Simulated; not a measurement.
System: a (001) slab cut from Mo₂N (I4_1/amd), ended by Mo₂N planes, 12 atoms in the cell. Starting structure of the relaxation:

```
Mo N
1.0
     4.25344    0.00000    0.00000
     0.00000    4.25344    0.00000
     0.00000    0.00000   23.19359
Mo N
8 4
Cartesian
  2.1267 2.1267 8.5000
  0.0000 0.0000 8.6715
  0.0000 2.1267 10.5074
  2.1267 0.0000 10.6789
  0.0000 0.0000 12.5147
  2.1267 2.1267 12.6862
  2.1267 0.0000 14.5221
  0.0000 2.1267 14.6936
  2.1267 0.0000 8.5858
  2.1267 2.1267 10.5931
  0.0000 2.1267 12.6005
  0.0000 0.0000 14.6078
```

Level of theory: DFT PBE, scalar-relativistic, plane waves, PAW, no spin polarisation, 7×7×1 k mesh, Gaussian smearing of 0.1 eV.

What does the potential across the slab give for the work function?

The work function is 3.81 eV at the right face and 4.13 eV at the left. The vacuum levels differ by 0.32 eV, so the slab carries a dipole along its normal. Atoms held fixed in the relaxation can make the faces differ, or add to their difference. The outermost atoms are 6.4 Å apart, which leaves 16.8 Å of vacuum in a cell 23.2 Å high.

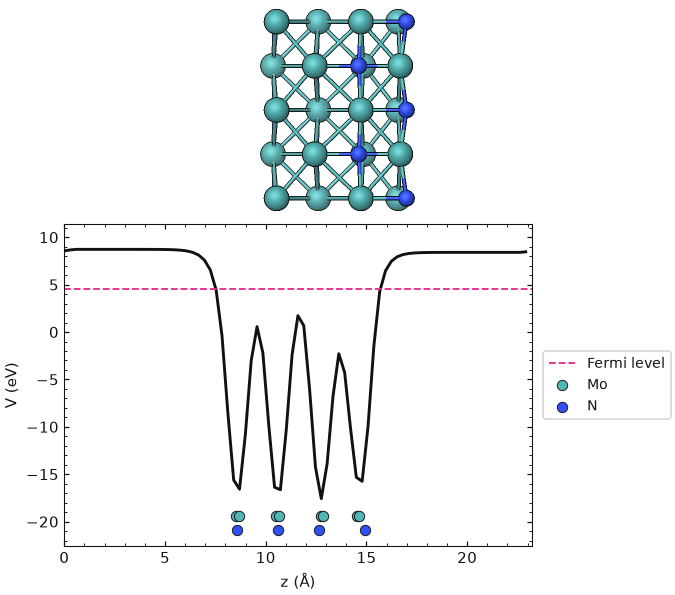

Plane-averaged electrostatic potential energy of an electron across the slab; circles at the bottom mark the heights of the atoms (positions after relaxation). The structure is drawn too.

A run of the PBE relaxation behind this (12 atoms in its input) took 3.7 min of wall time on 2 threads of Arm Neoverse V1, with a peak memory of 1 GiB. Launch command: `dft run input.yaml --threads 2 --pin off --max-ram 5120MiB --backend cpu --events-out ev --progress --plain --runs-dir out`. The host was shared with other jobs. The program was a development build.
